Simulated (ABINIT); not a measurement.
## Run report: Cu, geometry relaxation (part 4 of 4)

Continued. System: Cu (2 atoms in the cell). Method: Kohn-Sham DFT of a periodic cell, PBEsol, JTH PAW PBE v2.0, no spin polarisation (ABINIT 10.8.3); cutoff 707.5 eV, 7×7×7 k-mesh, fermi-dirac of 0.05 eV. The structure derives from a Materials Project entry.

Trajectory as extended XYZ, continued
```
2
Lattice="1.2237 -3.9110 0.0000 1.2237 3.9110 0.0000 0.0000 0.0000 2.4937" Properties=species:S:1:pos:R:3:forces:R:3 step=8 energy=-10767.33161
Cu    1.2237   -2.8595    1.8703    0.0000   0.0004   0.0000
Cu    1.2237    2.8595    0.6234    0.0000  -0.0004   0.0000
```

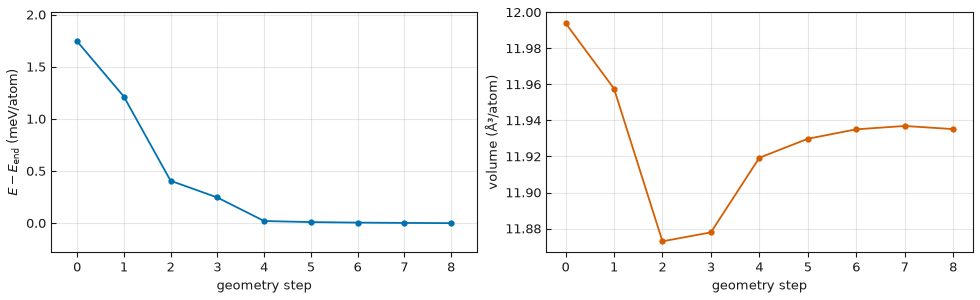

Figure 1. Progress of the relaxation, step by step (steps are counted from 0).

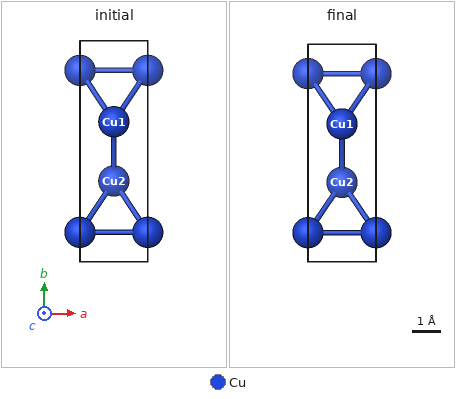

Figure 2. Before (left) and after (right) the relaxation, at one scale (ball-and-stick view of the cell 2 times as large as that of the calculation, set on its symmetry axes, along the c axis). The largest moves relative to the cell, 0.004 Å, are those of Cu1 and Cu2. Cell: a 2.437 → 2.447 Å (+0.4 %), b 7.953 → 7.822 Å (−1.6 %), c 2.475 → 2.494 Å (+0.7 %). Volume −0.5 %. Among the contacts that change: Cu1–Cu2 2.535 → 2.514 Å, Cu1–Cu1 2.475 → 2.494 Å. The space group stays Cmcm (No. 63). After 8 geometry steps the energy has fallen by 1.7 meV per atom. Largest force component: 0.03 eV/Å at the start, 0.00039 eV/Å at the end. (Atoms are counted from 1 in the order of the input.)

The run was set up as follows.

Input file
```
# Pseudopotentials
pp_dirpath "./"
pseudos "Cu.GGA_PBE-JTH.xml"

# Structure
acell 3*1.0 Angstrom
rprim
     1.2184636900    -3.9763780104     0.0000000000
     1.2184636900     3.9763780104     0.0000000000
     0.0000000000     0.0000000000     2.4754955235
ntypat 1
znucl 29
natom 2
typat 1 1
xred
     0.8661333500     0.1338666500     0.7500000000
     0.1338666500     0.8661333500     0.2500000000
chkprim 0
chksymtnons 0
tolsym 1.0e-6

# Plane-wave basis
ecut 707.496042 eV
pawecutdg 48.0
pawxcdev 0

# k points
kptopt 1
ngkpt 7 7 7
nshiftk 1
shiftk 0.0 0.0 0.0

# Exchange and correlation
ixc -116133

# Bands and occupations
nband 23
occopt 3
tsmear 0.05 eV

# SCF cycle
nstep 100
tolvrs 1.0e-9

# Output
iomode 3
prtwf 0
prtden 0
prteig 0
prtebands 0
enunit 1

# Relaxation
ionmov 2
ntime 60
tolmxf 0.0002
optcell 2
dilatmx 1.08
ecutsm 0.5
```

Command:
```bash
abinit run.abi > log 2>&1
```

Key numbers

| quantity | value |
| --- | --- |
| outcome | converged |
| space group (tolerance 0.01 Å) | Cmcm (63) |
| electrons treated | 38 |
| free energy | −10767.3316 eV |
| Fermi energy | 6.796 eV |
| gap on the k-point mesh | none (metallic) |
| pressure | −0.02 GPa |
| final volume | 23.87 Å³ |
| largest force (length of the vector) at the end | under 0.001 eV/Å |
| final cell | a = 4.098 Å, b = 4.098 Å, c = 2.494 Å, α = 90.00°, β = 90.00°, γ = 145.25° |
| hardware | 1 thread of Arm Neoverse V2, 24 GiB of memory available, shared host |
| wall time | 8.8 min |
| peak memory | 0.17 GiB |
